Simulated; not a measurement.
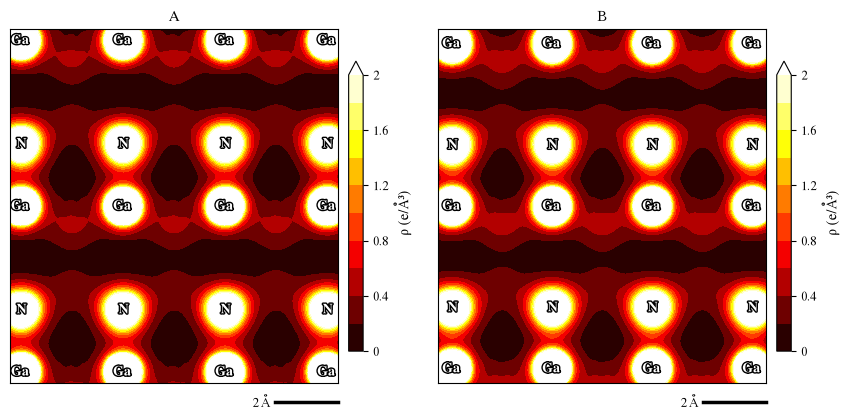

GaN. The valence pseudo-density of two cells that differ in size, on the (100) plane of each (indices in the axes of the calculation cell), at one length scale and on one colour scale: A has 11.8 Å³ an atom and B 11.1.

Level of theory: Kohn-Sham DFT of a periodic cell, PBEsol, built-in PAW.

In a PAW calculation such maps are meaningful between the atoms, not at the nuclei.

The larger cell:

```
CELL_PARAMETERS angstrom
3.22185 0.00000 0.00000
-1.61092 2.79020 0.00000
0.00000 0.00000 5.23398
ATOMIC_POSITIONS crystal
Ga 0.66667 0.33333 0.50000
Ga 0.33333 0.66667 0.00000
N 0.66667 0.33333 0.87500
N 0.33333 0.66667 0.37500
```

The smaller cell: a = 3.159 Å, b = 3.159 Å, c = 5.131 Å, α = 90.00°, β = 90.00°, γ = 120.00°.

**What changes from the larger cell to the smaller?**

From the larger cell to the smaller, the shortest Ga–N contact goes from 1.96 to 1.92 Å, and the density at its midpoint from 0.72 to 0.8 e/Å³; the pressure goes from −6 to 5 GPa; the Kohn–Sham gap goes from 1.6 eV to 2.0 eV.

Timing: of two timed runs behind this (PBEsol single point; inputs of 4 atoms), the shorter took 6.2 s of wall time and the longer 6.3 s, on 2 threads of Intel Xeon at 2.5 GHz (Skylake/Cascade Lake). The hosts were shared, and the program was a development build.
